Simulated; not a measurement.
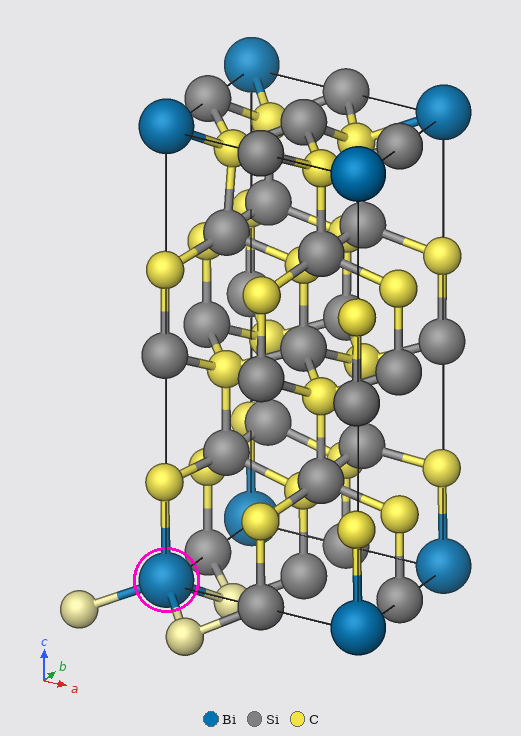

Shown here is a ball-and-stick view of the crystal, taken slightly off an axis. The edges of the simulation cell are marked. The neighbours of the ringed atom that lie outside the box are added in fainter colours.

Pairs joined by sticks: Bi–C up to 2.91 Å, C–Si up to 2.17 Å (cut-off distances).

The composition is Si₁₅BiC₁₆.

Question: What lies around Si?

Answer: Each Si has four C in a distorted tetrahedral arrangement.

Question: Identify the circled atom and its coordination.

Answer: It is the only bismuth atom in the cell, bonded to four C in a tetrahedral arrangement.

Question: What extended units do the bonds make?

Answer: The bonds build a three-dimensional framework.

Starting structure: a structure as deposited in the Crystallography Open Database, repeated into a supercell with a point defect put in. The atoms were relaxed in a fixed cell with the program, DFT, PBE, plane-wave PAW, scalar-relativistic.

At this level of theory the run's own cell isn't at rest (compressed, at 13 GPa), so its distances can differ from those at equilibrium, the more so the softer the solid.

Run time: a run of the calculation behind this (32 atoms in its input) took 5.4 min of wall time on 4 threads of Arm Neoverse V1, with a peak memory of 1.9 GiB. Command: `dft run input.yaml --threads 4 --pin off --max-ram 8192MiB --backend cpu --events-out ev --progress --plain --runs-dir out`. The host was shared, and the program was a development build.
